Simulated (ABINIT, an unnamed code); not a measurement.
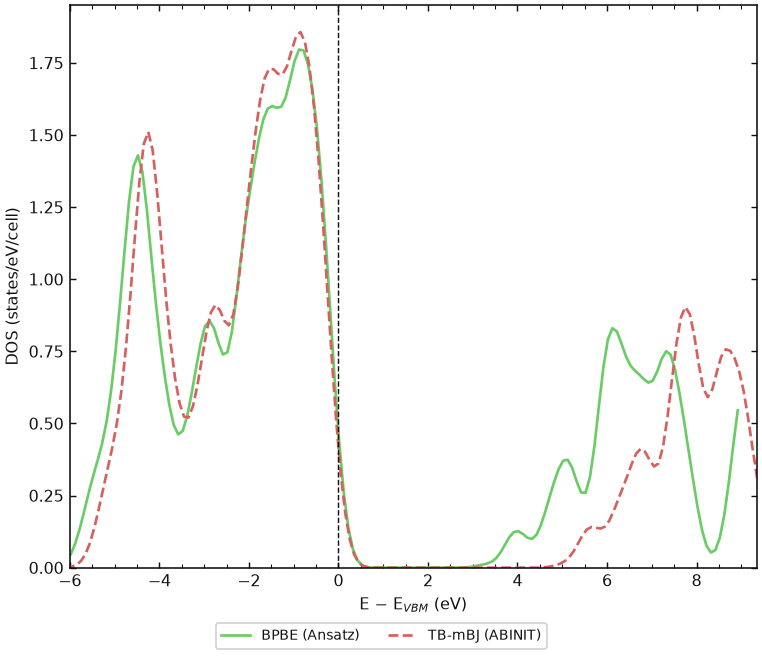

Total densities of states of zincblende AlN, space group F-43m (No. 216), 2 atoms in the primitive cell (cubic a = 4.368 Å), by two methods on the same cell. The DOS curves are built from the levels of the k mesh with Gaussians 0.55 eV wide, which also blur the band edges; ripples of that width can come from the mesh. Each is counted from its own valence-band top.

Q: What changes from one method to the other?

A: BPBE (unnamed code) gives a gap of 3.35 eV and TB-mBJ (ABINIT) gives a gap of 5.04 eV.

Settings. BPBE (unnamed code): unnamed-code PAW, no spin polarisation, no spin-orbit coupling, 10×10×10 k mesh, 420 eV cutoff, Fermi-Dirac smearing of 0.05 eV (unnamed code). TB-mBJ (ABINIT): JTH PAW LDA v2.0, no spin polarisation, no spin-orbit coupling, 10×10×10 k mesh, 844 eV cutoff, Fermi-Dirac smearing of 0.05 eV (ABINIT 10.8.3 (patched build)).

Gaps are the smallest over all k points computed. The two runs differ in program as well. The PAW data sets were made with another functional. The usual form of AlN is wurtzite. LDA, GGA and most meta-GGA functionals understate gaps. TB-mBJ (ABINIT): the constant c of TB-mBJ comes from the pseudo density here, which moves gaps by up to 0.3 eV between sets of potentials. The cell is at 5 GPa in BPBE.

Wall-clock times with 2 atoms in the input: BPBE band structure in the unnamed code, 4.1 s on 2 threads of Intel Xeon at 2.5 GHz (Skylake/Cascade Lake). The times give a sense of scale. The hosts were shared, and the unnamed code was a development build.
